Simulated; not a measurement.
```xyz
4
Lattice="3.1067 0.0000 0.0000 -1.5534 2.6905 0.0000 0.0000 0.0000 4.9785" Properties=species:S:1:pos:R:3 pbc="T T T"
Al    1.5534    0.8968    2.4853
Al    0.0000    1.7937    4.9746
N     1.5534    0.8968    4.3851
N     0.0000    1.7937    1.8958
```

Space group P6₃mc; a structure from a database of computed crystals, not necessarily the ambient phase.

The calculation used DFT r2SCAN, scalar-relativistic, plane waves, PAW.

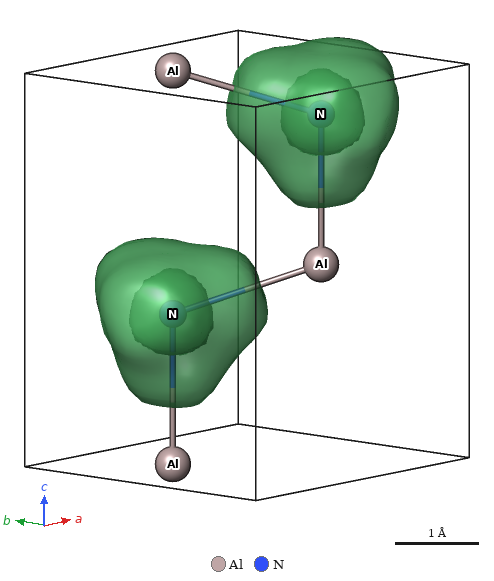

AlN. Isosurface of the electron localisation function at 0.75 (green), seen at an oblique angle. Only the valence region is drawn (cores and ρ < 0.01 e/Å³ removed). Sticks mark near contacts.

> Identify the bonds, lone pairs and shells in this picture.

The ELF exceeds this value in two regions on N in which the atom's valence shell and bonds are merged, counted in one cell of 4 atoms. Any copies at cell faces, edges or corners count once. Along the contacts the grid gives the following. Al–N (1.89 Å): the ELF peaks at about 0.90 in the valence shell of N, 0.8 Å from its nucleus, and is about 0.85 at the midpoint.

The r2SCAN cell relaxation behind this (4 atoms in its input) took 3.9 s (wall time) on 8 threads of Arm Neoverse V2, with a peak memory of 0.45 GiB. The command was `dft run input.yaml --threads 8 --pin off --max-ram 14336MiB --backend cpu --events-out ev --progress --plain --runs-dir out`. The host was shared, so the time is rough. The program was a development build.
